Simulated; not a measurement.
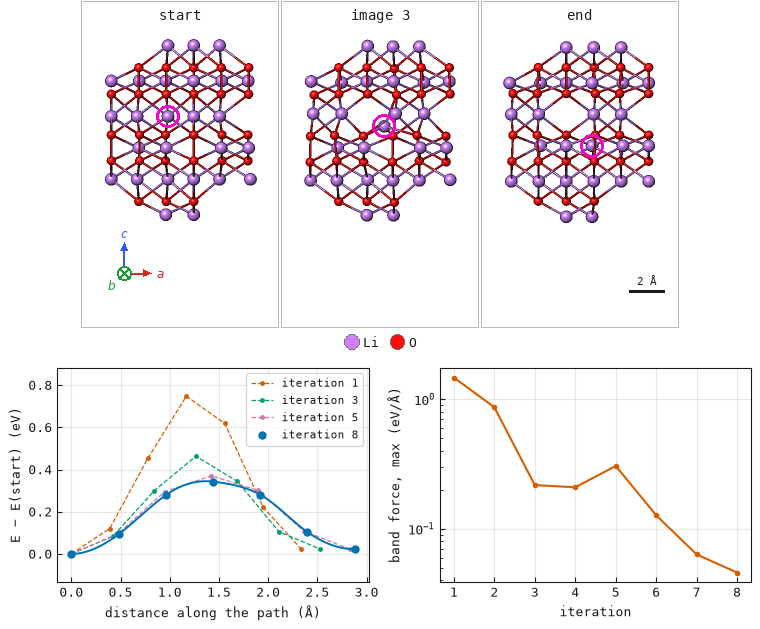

A search for the minimum-energy path of a defect cell of composition Li$_{11}$O$_{12}$ with a Li vacancy (23 atoms in the cell) by the nudged elastic band. Images are numbered from 0 (start) to 6 (end). The plot follows the band through its iterations. A ball-and-stick model of the atoms within 5.4 Å of the middle of the path, seen along the b axis. The moving atom is ringed, with any periodic copies. Bonds to atoms that aren't drawn are left out.

Method: DFT PBE, scalar-relativistic, plane waves, PAW. Run with plane-wave cutoff 420 eV; k-point mesh 6 × 6 × 4; Gaussian smearing 0.05 eV; 5 movable images; no climbing image; force threshold 0.05 eV/Å; iteration limit 60.

Question: How did the profile develop, and is the result final?

Answer: The run is converged, with reservations. The band converged in 8 iterations. The largest component of the band force went from 1.5 to 0.046 eV/Å. No image climbed, so unless symmetry puts the highest image on the saddle point, the true maximum along this path can be higher. The first iteration put the highest image at 0.75 eV. The energy climbs by 0.34 eV to image 3 and then falls by 0.32 eV, so the end point sits at +0.02 eV.

Limits of the set-up: the cell has an odd number of electrons but was run without spin polarisation; the periodic images lie only 5.5 Å apart, so the values are limited by the cell's size.

Cost: the PBE path search behind this (23 atoms in its input) needed 29 min of wall time on 4 threads of Arm Neoverse V2, with a peak memory of 4.3 GiB. Command: `dft run input.yaml --threads 4 --pin off --max-ram 9216MiB --backend cpu --events-out ev --progress --plain --runs-dir out`. The host was shared, and the program was a development build.
